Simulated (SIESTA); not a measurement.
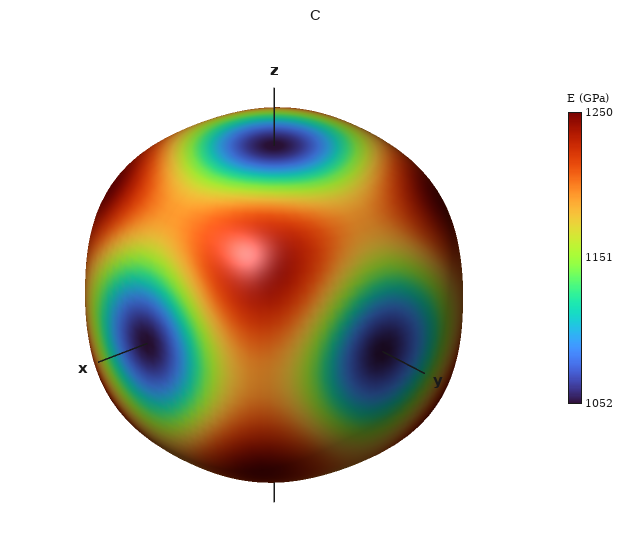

How it was computed, with SIESTA 5.4.2: DFT in numerical atomic orbitals with pseudopotentials, no spin polarisation; elastic constants in Voigt order on the axes of the given cell. Level: SOGGA.

- k mesh: 10×10×10
- occupations: Fermi–Dirac
- smearing width: 0.05 eV
- potentials: PseudoDojo 0.4 standard, converted to PSML
- program settings: basis DZ, mesh cutoff 500 Ry

Starting cell:
```xyz
2
Lattice="0.0000 1.7885 1.7885 1.7885 0.0000 1.7885 1.7885 1.7885 0.0000" Properties=species:S:1:pos:R:3 pbc="T T T"
C     2.6827    2.6827    2.6827
C     1.7885    1.7885    1.7885
```

Figure. Young's modulus as a surface whose radius and colour give its value in each direction for C, space group Fd-3m (No. 227).

Over all directions E runs from 1052 to 1250 GPa, a ratio of 1.19. E is 1052 GPa along x, y and z alike, and 1250 GPa along the body diagonal x + y + z. The Hill averages are K = 451 GPa and G = 547 GPa; K/G = 0.82.

Note: basis without polarisation orbitals.

The SOGGA elastic-constant run behind this (2 atoms in its input) took 3.3 min of wall time on one thread of Intel Xeon 6975P-C (Granite Rapids). The host was shared, so the time is rough.
